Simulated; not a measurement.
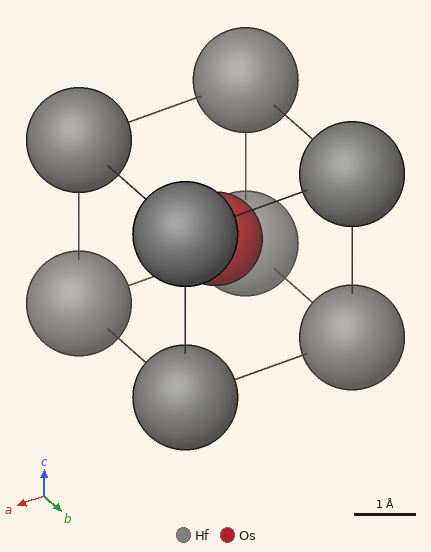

The starting point is solid HfOs (set up in Pm-3m). Style: spheres-only. Shown: the cell of the calculation, from a free direction.

All numbers below come from an electronic-structure code, DFT PBE, scalar-relativistic, plane waves, PAW. (plane-wave cutoff 420 eV; k-point mesh 14 × 14 × 14; occupations gaussian; smearing width 0.1 eV; no spin polarisation)

Now this is done to it. The crystal is put under a hydrostatic pressure of 25 GPa. Cell and atoms are relaxed at that pressure.

The input:
```yaml
crystal:
  lattice:
    - [3.1591496081, 0.0, 0.0]
    - [0.0, 3.1591496081, 0.0]
    - [0.0, 0.0, 3.1591496081]
  atoms:
    - { symbol: Hf, position: [0.0, 0.0, 0.0] }
    - { symbol: Os, position: [0.5, 0.5, 0.5] }
basis:
  ecutwfc: 420
kpoints:
  mp_grid: { grid: [14, 14, 14] }
hamiltonian:
  xc: pbe
scf:
  occupations: { method: gaussian, width: 0.1 }
output:
  forces: true
  stress: true
  eigenvalues: true
relax:
  adjacent_minimum: "off"
  f_tol: 0.008
  max_steps: 50
  cell: { stress_tol: 0.08, p_target: 25.0 }
```

Q: What does the calculation give for the changed structure?

A: Cell: a = b = c 3.261 → 3.161 Å (−3.0 %). Volume −8.8 %. The atoms keep their places relative to the cell (all moves are under 0.005 Å). Near-neighbour distances before and after: Hf–Os 2.824 → 2.738 Å. The space group stays Pm-3m (No. 221). The energy rises by 110 meV per atom. Pressure: 0.0 GPa before, 25.0 GPa after.

The changed structure in the same view:

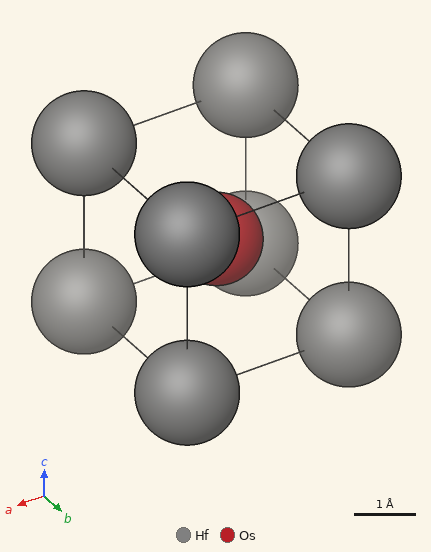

Of two of the runs behind this (inputs of 2 atoms), the shorter took 20 s of wall time and the longer 91 s, on one thread of Intel Xeon at 2.5 GHz (Skylake/Cascade Lake), where recorded. For example: PBE cell relaxation, 91 s. Launch command of the longer: `dft run input.yaml --threads 1 --pin off --max-ram 2560MiB --backend cpu --events-out ev --progress --plain --runs-dir out`. Some hosts were shared with other jobs. The program was a development build.
